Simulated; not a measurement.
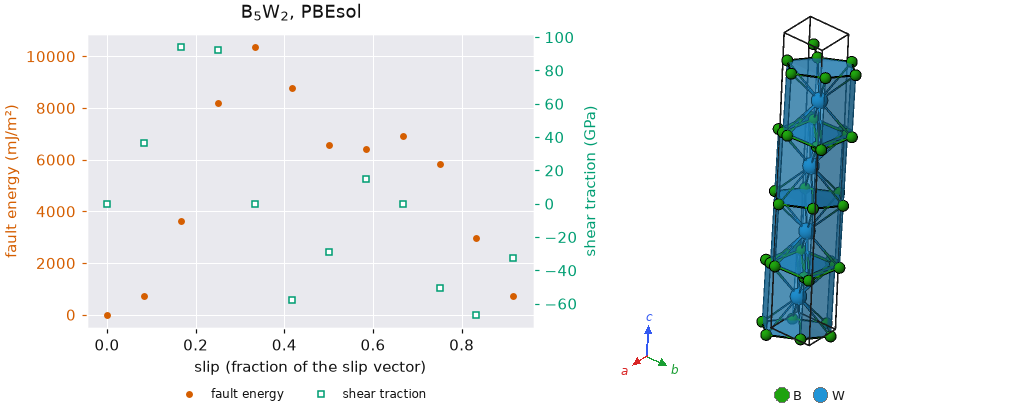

Plotted: fault energy and shear traction against slip for B₅W₂, space group R-3m (No. 166). The cell is drawn beside the plot.

Structure:
```yaml
crystal:
  lattice:
    - [-1.53939, -2.66630, 0.00000]
    - [1.53939, -2.66630, 0.00000]
    - [0.00000, 1.77753, 14.13228]
  atoms:
    - { symbol: B, position: [0.09269, 0.09269, 0.21893] }
    - { symbol: B, position: [0.59269, 0.59269, 0.71893] }
    - { symbol: B, position: [0.40731, 0.40731, 0.16277] }
    - { symbol: B, position: [0.90731, 0.90731, 0.66277] }
    - { symbol: B, position: [0.16553, 0.16553, 0.43743] }
    - { symbol: B, position: [0.66553, 0.66553, 0.93743] }
    - { symbol: B, position: [0.33447, 0.33447, 0.94427] }
    - { symbol: B, position: [0.83447, 0.83447, 0.44427] }
    - { symbol: B, position: [0.25000, 0.25000, 0.69085] }
    - { symbol: B, position: [0.75000, 0.75000, 0.19085] }
    - { symbol: W, position: [0.03830, 0.03830, 0.05574] }
    - { symbol: W, position: [0.53830, 0.53830, 0.55574] }
    - { symbol: W, position: [0.46170, 0.46170, 0.32596] }
    - { symbol: W, position: [0.96170, 0.96170, 0.82596] }
```

Calculation: rigid slide of a crystal across a plane by tilting cell vector c, one fault a cell, unrelaxed, by plane-wave density functional theory with PAW datasets, free energies less that of the undisturbed cell; scalar-relativistic. Level: PBEsol, no spin polarisation.

```json
{"setting": "wave cutoff", "value": "420 eV"}
{"setting": "k mesh", "value": "14×14×3"}
{"setting": "occupations", "value": "Gaussian"}
{"setting": "smearing width", "value": "0.15 eV"}
{"setting": "k shift", "value": "(0, 0, 0) (mesh steps)"}
{"setting": "start", "value": "relaxed"}
{"setting": "height of the cut", "value": "0 (fraction of cell vector c)"}
{"setting": "slip vector", "value": "(1, 1) (multiples of cell vectors a and b)"}
```

How high is the barrier to slip, and is there a metastable fault?

Answer. The highest fault energy among the points, a lower bound to the barrier to rigid slip along this vector, is 10300 mJ/m² at slip 0.333; a local minimum of 6400 mJ/m² at slip 0.583 lies on this line, which needn't make it a metastable fault.

What does the shear traction do across the range?

Answer. It goes from 0 GPa at slip 0.0000 to −32 GPa at 0.9167, not monotonically, with a high of 94 GPa at 0.1667 and a low of −67 GPa at 0.8333.

Limits of the calculation: atoms far too close at some points of the scan.

Timing: 12 of the runs behind this (PBEsol single point; inputs of 14 atoms) took 8.8 to 22 s of wall time each (median 16 s), on 2 threads of AMD EPYC 9R45 (Zen 5). Launch command: `dft run input.yaml --threads 2 --pin off --max-ram 5120MiB --backend cpu --events-out ev --progress --plain --runs-dir out`. The hosts were shared with other jobs. The program was a development build.
